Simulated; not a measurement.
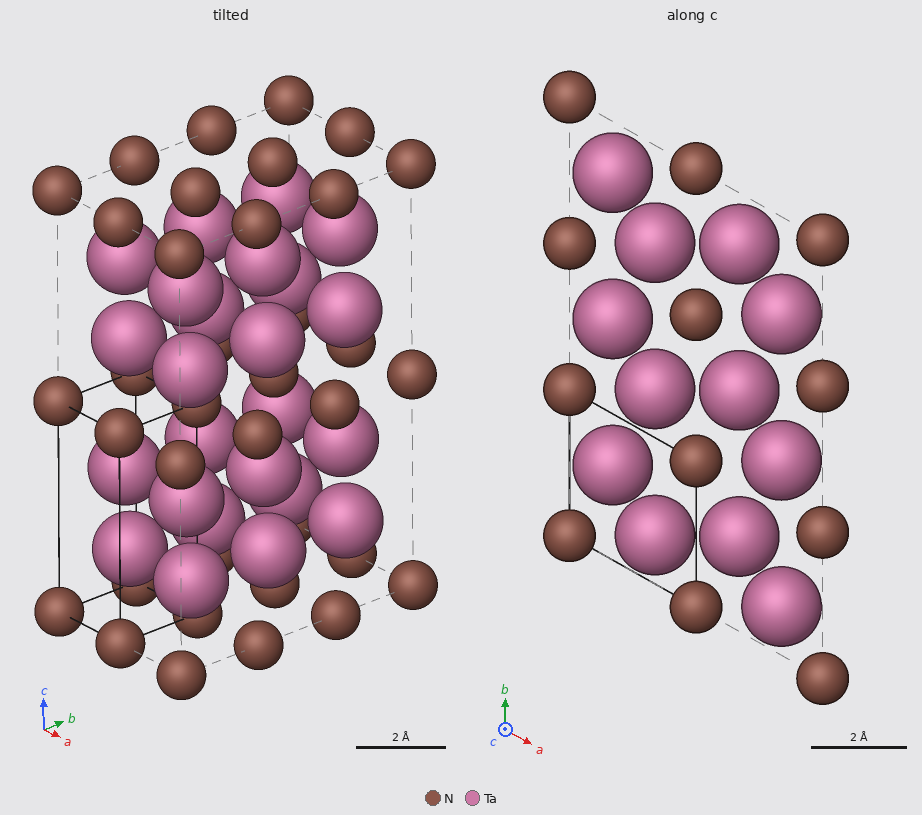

Spheres-only representation of a periodic structure, projected slightly off an axis and along the c axis. Solid lines give the unit cell, repeated here 2×3×2 times.

Ta$_{2}$N, a = 3.09 Å, b = 3.11 Å, c = 4.91 Å, α = 89.48°, β = 90.63°, γ = 119.43°.

Calculation details: unnamed code, DFT PBE, scalar-relativistic, plane waves, PAW; plane-wave cutoff 420 eV, a 12×12×8 sampling of the Brillouin zone, Gaussian smearing of 0.15 eV, no spin polarisation.

Question: What does the calculation say: metal or gapped?

Answer: No gap: in this calculation bands cross the Fermi level.

Question: What is the computed pressure?

Answer: The computed pressure is -3.4 GPa (stretched: it would shrink). The stress isn't hydrostatic: its largest component is 5.2 GPa in size.

The cell started as a structure listed in the Materials Project. The cell was then strained or its atoms displaced on purpose. A calculation with the program used it as input.

Timing: the PBE single point behind this (3 atoms in its input) needed 35 s (wall time) on one thread of Arm Neoverse V2, with a peak memory of 0.69 GiB. The host was shared, so the time is rough. The program was a development build.
